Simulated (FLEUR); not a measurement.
# Energy of NaI along an even scaling of the cell

System: NaI (Fm-3m, 2 atoms in the cell).
Method: Kohn-Sham DFT of a periodic cell, WC, all-electron, no spin polarisation (FLEUR MaX-R8.1 (later development tree)).

The 5 runs differ only in the geometry, by an even scaling of the cell at fixed fractional positions. The structure derives from an entry of the Crystallography Open Database.

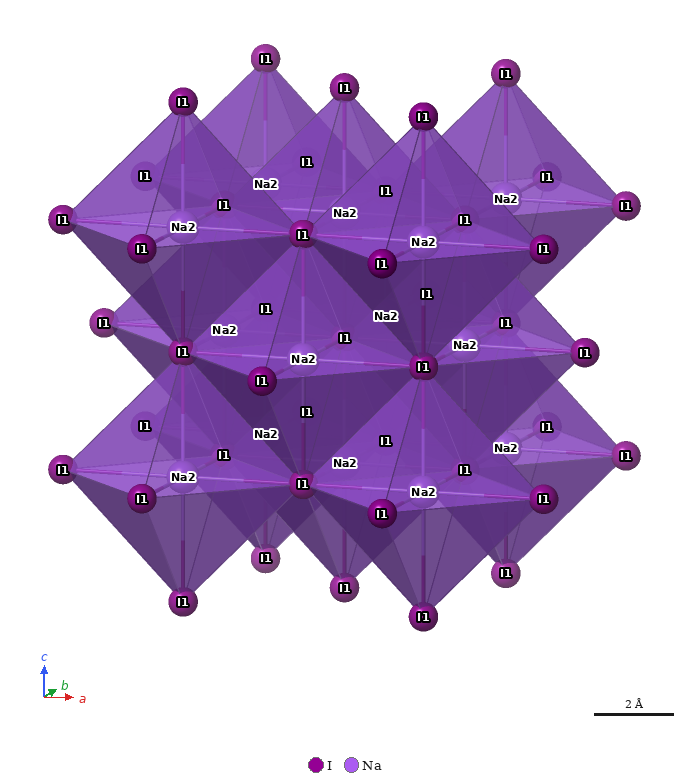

Figure 1. The structure of run 3 (polyhedral view of the cell 4 times as large as that of the calculation, set on its symmetry axes, seen slightly off an axis; polyhedra are completed across the faces of the cell; atoms are numbered from 1 in the order of the input).

## Input of run 3
```
<?xml version="1.0" encoding="UTF-8" standalone="no"?>
<fleurInput fleurInputVersion="0.39">
   <comment>
      NaI                                                                                                 
   </comment>
   <calculationSetup>
      <cutoffs Kmax="4.1" Gmax="12.7" GmaxXC="12.7" numbands="0"/>
      <scfLoop itmax="60" minDistance="0.00001" maxIterBroyd="15" imix="Anderson" alpha="0.05" precondParam="0.0" spinf="2.0" sdNocoIR="T"/>
      <coreElectrons ctail="T" frcor="F" kcrel="0" coretail_lmax="0"/>
      <xcFunctional name="wc" relativisticCorrections="F"/>
      <magnetism jspins="1"/>
      <soc l_soc="F" theta="0.0" phi="0.0" spav="F"/>
      <expertModes spex="0" secvar="F"/>
      <geometryOptimization l_f="F" forcealpha="1.0" forcemix="BFGS" epsdisp="0.00001" epsforce="0.00001"/>
      <ldaU l_linMix="F" mixParam="0.05" spinf="1.0"/>
   </calculationSetup>
   <cell>
      <bzIntegration valenceElectrons="32.0" mode="hist" fermiSmearingEnergy="0.00183747">
         <kPointListSelection listName="default-1"/>
         <!-- k-points included here -->
         <xi:include xmlns:xi="http://www.w3.org/2001/XInclude" href="kpts.xml"> </xi:include>
      </bzIntegration>
      <!-- symmetry operations included here -->
      <xi:include xmlns:xi="http://www.w3.org/2001/XInclude" href="sym.xml"> </xi:include>
      <bulkLattice scale="1.0">
         <bravaisMatrix>
            <row-1>    0.0000000000000000     6.1159096296554400     6.1159096296554400</row-1>
            <row-2>    6.1159096296554400     0.0000000000000000     6.1159096296554400</row-2>
            <row-3>    6.1159096296554400     6.1159096296554400     0.0000000000000000</row-3>
         </bravaisMatrix>
      </bulkLattice>
   </cell>
   <atomSpecies>
      <species name="Iodine (I)" element="I" atomicNumber="53">
         <mtSphere radius="2.66" gridPoints="879" logIncrement="0.015"/>
         <atomicCutoffs lmax="11" lnonsphr="8"/>
         <electronConfig flipSpins="F">
            <coreConfig>(1s1/2) (2s1/2) (2p1/2) (2p3/2) (3s1/2) (3p1/2) (3p3/2) (4s1/2) (3d3/2) (3d5/2)</coreConfig>
            <valenceConfig>(4p1/2) (4p3/2) (5s1/2) (4d3/2) (4d5/2) (5p1/2) (5p3/2)</valenceConfig>
            <stateOccupation state="(5p1/2)" spinUp="0.833333" spinDown="0.833333"/>
            <stateOccupation state="(5p3/2)" spinUp="1.666667" spinDown="1.666667"/>
         </electronConfig>
         <energyParameters s="5" p="5" d="5" f="4"/>
         <lo type="SCLO" l="1" n="4" eDeriv="0"/>
         <lo type="SCLO" l="1" n="4" eDeriv="1"/>
         <lo type="SCLO" l="2" n="4" eDeriv="0"/>
         <lo type="SCLO" l="2" n="4" eDeriv="1"/>
         <lo type="SCLO" l="0" n="5" eDeriv="2"/>
         <lo type="SCLO" l="3" n="4" eDeriv="2"/>
      </species>
      <species name="Sodium (Na)" element="Na" atomicNumber="11">
         <mtSphere radius="2.66" gridPoints="879" logIncrement="0.013"/>
         <atomicCutoffs lmax="11" lnonsphr="8"/>
         <electronConfig flipSpins="F">
            <coreConfig>(1s1/2)</coreConfig>
            <valenceConfig>(2s1/2) (2p1/2) (2p3/2) (3s1/2)</valenceConfig>
            <stateOccupation state="(3s1/2)" spinUp="0.500000" spinDown="0.500000"/>
         </electronConfig>
         <energyParameters s="3" p="2" d="3" f="4"/>
         <lo type="SCLO" l="0" n="2" eDeriv="0"/>
         <lo type="HELO" l="1" n="3" eDeriv="0"/>
         <lo type="HELO" l="1" n="3" eDeriv="1"/>
         <lo type="SCLO" l="2" n="3" eDeriv="2"/>
         <lo type="SCLO" l="3" n="4" eDeriv="2"/>
      </species>
   </atomSpecies>
   <atomGroups>
      <atomGroup species="Iodine (I)">
         <relPos label="                   1">1.000/2.000 1.000/2.000 1.000/2.000</relPos>
         <force calculate="T" relaxXYZ="TTT"/>
      </atomGroup>
      <atomGroup species="Sodium (Na)">
         <relPos label="                   2">.0000000000 .0000000000 .0000000000</relPos>
         <force calculate="T" relaxXYZ="TTT"/>
      </atomGroup>
   </atomGroups>
   <output dos="F" band="F" slice="F">
      <checks vchk="F" cdinf="F"/>
      <bandDOS minEnergy="-.5*Htr" maxEnergy="0.5*Htr" sigma="0.015" storeEVData="T"/>
      <vacuumDOS vacdos="F" integ="F" star="F" nstars="0" locx1="0.0" locy1="0.0" locx2="0.0" locy2="0.0" nstm="0" tworkf="0.0"/>
      <unfoldingBand unfoldBand="F" supercellX="1" supercellY="1" supercellZ="1"/>
      <plotting iplot="0" polar="F">
         <plot TwoD="T" vec1="  1.0  0.0  0.0" vec2="  0.0  1.0  0.0" vec3="  0.0  0.0  1.0" zero="  0.0  0.0  0.0" file="plot"/>
      </plotting>
      <chargeDensitySlicing numkpt="0" minEigenval="0.0" maxEigenval="0.0" nnne="0" pallst="F"/>
      <specialOutput eonly="F"/>
      <moessbauerParams electricFieldGradient="T" isomerShift="T" coreHyperfine="T" valenceHyperfine="T"/>
      <magneticCircularDichroism mcd="F" energyLo="-10.0" energyUp="0.0"/>
   </output>
  <!-- We include the file relax.xml here to enable relaxations (see documentation) -->
  <xi:include xmlns:xi="http://www.w3.org/2001/XInclude" href="relax.xml"> <xi:fallback/> </xi:include>
</fleurInput>
```

Lattice vectors (Å) and fractional positions of run 3:
```
   0.000000    3.236400    3.236400
   3.236400    0.000000    3.236400
   3.236400    3.236400    0.000000
I   0.500000  0.500000  0.500000
Na  0.000000  0.000000  0.000000
```

Run 2 has the same physical settings and fractional positions; its lattice vectors (Å) are:
```
   0.000000    3.192660    3.192660
   3.192660    0.000000    3.192660
   3.192660    3.192660    0.000000
```

## Results, with one run withheld

| run | volume per atom (Å³) | free energy per atom, from the lowest run given (meV) | gap on the mesh (eV) |
| --- | --- | --- | --- |
| 1 | 31.865 | 1.37 | 3.68 |
| 2 | 32.543 | ? | ? |
| 3 | 33.899 | 0.00 | 3.52 |
| 4 | 35.255 | 5.60 | 3.43 |
| 5 | 35.933 | 9.94 | 3.39 |

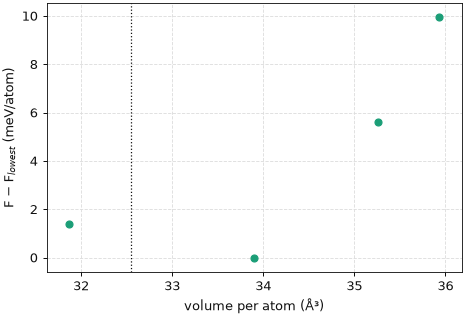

Figure 2. Free energy per atom of the runs given; the dotted line marks run 2.

Estimate the energy of run 2 from the others.

A quadratic polynomial in V^(−2/3) (the Birch–Murnaghan form), fitted to the 4 runs given, misses them by at most 0.02 meV per atom. With x = V^(−2/3) − 0.09495 Å⁻², it reads F = 0.78302 − 1692.6 x + 4.0098e+05 x² (meV per atom). At run 2 it gives −0.57 meV per atom, and the run itself gives −0.61. The fit has its minimum at 33.070 Å³ per atom, where V d²F/dV² gives 16.3 GPa: the bulk modulus at this level, since symmetry fixes the shape and the positions. The gap on the mesh goes, without turning, from 3.68 eV in run 1 to 3.39 eV in run 5; run 2 has 3.63 eV. These are gaps of this functional on this mesh, which can miss the band edges; they aren't the measured gap.

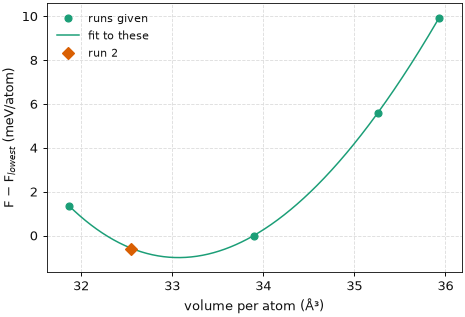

Figure 3. The fit and the withheld run.

## Output (run 2)
```
Welcome to FLEUR        (www.flapw.de)
      MaX-Release 8.1          (www.max-centre.eu)

 ========== k-point set info ==========
 Selected k-point list: default-1
 k-point list type: mesh
 7 x 7 x 7
 Number of k points: 20

 ------------Calculation Setup---------------------------
 Number of MPI-tasks      :            1
 Number of PE/node        :            1
 Number of OMP-threads    :            1
 Most efficient MPI parallelization for:
           1           2           4           5          10          20
 Additional eigenvalue parallelization possible
 Number of basis functions:          615
 Approximate size of matrices (H+S) per k-point:         0.006 GB
 --------------------------------------------------------

 Iteration:     1   Distance:       3.72035211 me/bohr^3

 Iteration:     2   Distance:       3.51124767 me/bohr^3

 Iteration:     3   Distance:       1.12187954 me/bohr^3

 Iteration:     4   Distance:       0.44308837 me/bohr^3

 Iteration:     5   Distance:       0.38766062 me/bohr^3

 Iteration:     6   Distance:       0.04047167 me/bohr^3

 Iteration:     7   Distance:       0.03448484 me/bohr^3

 Iteration:     8   Distance:       0.00876481 me/bohr^3

 Iteration:     9   Distance:       0.00221712 me/bohr^3

 Iteration:    10   Distance:       0.00191007 me/bohr^3

 Iteration:    11   Distance:       0.00020551 me/bohr^3

 Iteration:    12   Distance:       0.00003403 me/bohr^3

 Iteration:    13   Distance:       0.00003096 me/bohr^3

 Iteration:    14   Distance:       0.00000154 me/bohr^3

 ********************************************************************
 Run finished successfully
 Stop message:
   all done
 ********************************************************************
```

Wall-clock times with 2 atoms in the input: WC equation of state (4 runs), 34 to 40 s each; WC band structure, 44 s. They ran on one thread of Arm Neoverse V2. Launch command of the longest: `inpgen -f crystal.txt -profile fastHighL; fleur_MPI; fleur_MPI (bands)`. This isn't a like-for-like benchmark. The hosts were shared, so the times are rough.
